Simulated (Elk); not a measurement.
## Energy of AgBr along an even scaling of the cell

System: AgBr (2 atoms in the cell).
Method: Kohn-Sham DFT of a periodic cell, LDA, APW+lo converged, no spin polarisation (Elk 11.2.3 (patched build)).

The 7 runs differ only in the geometry, by an even scaling of the cell at fixed fractional positions. The structure derives from an entry of the Crystallography Open Database.

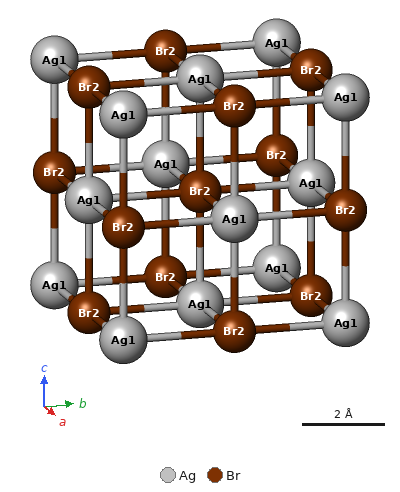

Figure 1. The structure of run 4 (ball-and-stick view of the cell 4 times as large as that of the calculation, set on its symmetry axes, seen slightly off an axis; atoms are numbered from 1 in the order of the input). An atom can appear more than once, as a periodic image.

### Input of run 4
```
tasks
  0

xctype
  3

rgkmax
  10.0

gmaxvr
  20.0

lmaxapw
  10

lmaxo
  8

nrmtscf
  1.5

nxlo
  2

lorbcnd
  .true.

nempty
  8

epspot
  1e-06

epsengy
  1e-05

maxscl
  120

stype
  3

swidth
  0.001837466

tforce
  .true.

sppath
  './'

avec
  0.00000000000 5.42379743659 5.42379743659
  5.42379743659 0.00000000000 5.42379743659
  5.42379743659 5.42379743659 0.00000000000

atoms
  2
  'Ag.in'
  1
  0.0000000000 0.0000000000 0.0000000000   0.000 0.000 0.000
  'Br.in'
  1
  0.5000000000 0.5000000000 0.5000000000   0.000 0.000 0.000

ngridk
  8 8 8
```

Command:
```bash
OMP_NUM_THREADS=2 elk
```

Lattice vectors (Å) and fractional positions of run 4:
```
   0.000000    2.870150    2.870150
   2.870150    0.000000    2.870150
   2.870150    2.870150    0.000000
Ag  0.000000  0.000000  0.000000
Br  0.500000  0.500000  0.500000
```

Run 5 has the same physical settings and fractional positions; its lattice vectors (Å) are:
```
   0.000000    2.889158    2.889158
   2.889158    0.000000    2.889158
   2.889158    2.889158    0.000000
```

### Results, with one run withheld

| run | volume per atom (Å³) | free energy per atom, from the lowest run given (meV) | gap on the mesh (eV) |
| --- | --- | --- | --- |
| 1 | 22.225 | 0.00 | 0.38 |
| 2 | 22.698 | 5.39 | 0.37 |
| 3 | 23.171 | 13.88 | 0.37 |
| 4 | 23.644 | 25.07 | 0.38 |
| 5 | 24.116 | ? | ? |
| 6 | 24.589 | 54.20 | 0.38 |
| 7 | 25.062 | 71.58 | 0.39 |

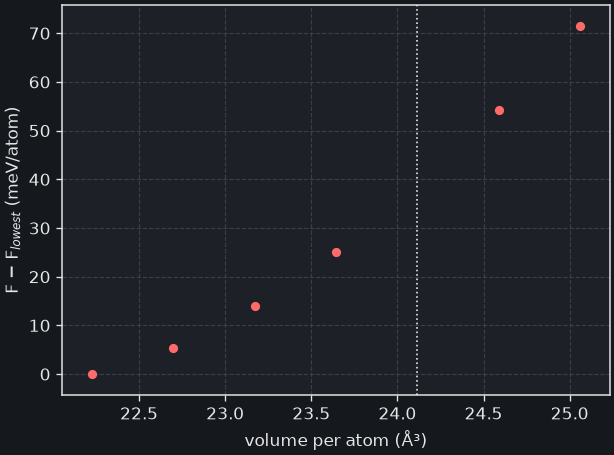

Figure 2. Free energy per atom of the runs given; the dotted line marks run 5.

What should run 5 give?

A cubic polynomial in V^(−2/3) (the Birch–Murnaghan form), fitted to the 6 runs given, misses them by under 0.01 meV per atom. With x = V^(−2/3) − 0.12178 Å⁻², it reads F = 22.166 − 7264.5 x + 5.3147e+05 x² + 2.7705e+06 x³ (meV per atom). At run 5 it gives 38.60 meV per atom, and the run itself gives 38.63. The fit has no minimum inside this range.

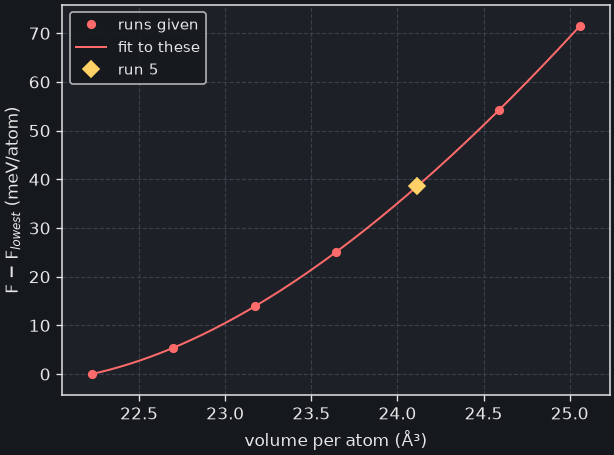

Figure 3. The fit and the withheld run.

### End of the output (run 5)
```
[...]



Charges :
 core                        :    46.00000000
 valence                     :    36.00000000
 interstitial                :    2.768323054
 muffin-tins (core leakage)
  species : 1 (Ag)
   atom 1                    :    45.78933133     ( -0.1153523282E-05)
  species : 2 (Br)
   atom 1                    :    33.44234561     (  0.2230197566E-04)
 total in muffin-tins        :    79.23167695
 total calculated charge     :    81.99994236
 total charge                :    82.00000000
 error                       :   0.5764214355E-04

┌──────────────────────────────┐
│ Self-consistent loop stopped │
└──────────────────────────────┘

Wrote STATE.OUT

Forces :
 species :    1 (Ag)
  atom :    1
   Hellmann-Feynman          :     0.00000000    0.00000000    0.00000000
   IBS                       :     0.00000000   -0.00000000   -0.00000000
   total force               :     0.00000000   -0.00000000   -0.00000000
   total magnitude           :     0.00000000
 species :    2 (Br)
  atom :    1
   Hellmann-Feynman          :     0.00000000    0.00000000   -0.00000000
   IBS                       :    -0.00000000   -0.00000000    0.00000000
   total force               :    -0.00000000    0.00000000    0.00000000
   total magnitude           :     0.00000000
```

Timing: 7 timed runs behind this (LDA equation of state; inputs of 2 atoms) took 56 to 62 s of wall time each (median 59 s), on 2 threads of Arm Neoverse N1. The hosts were shared with other jobs.
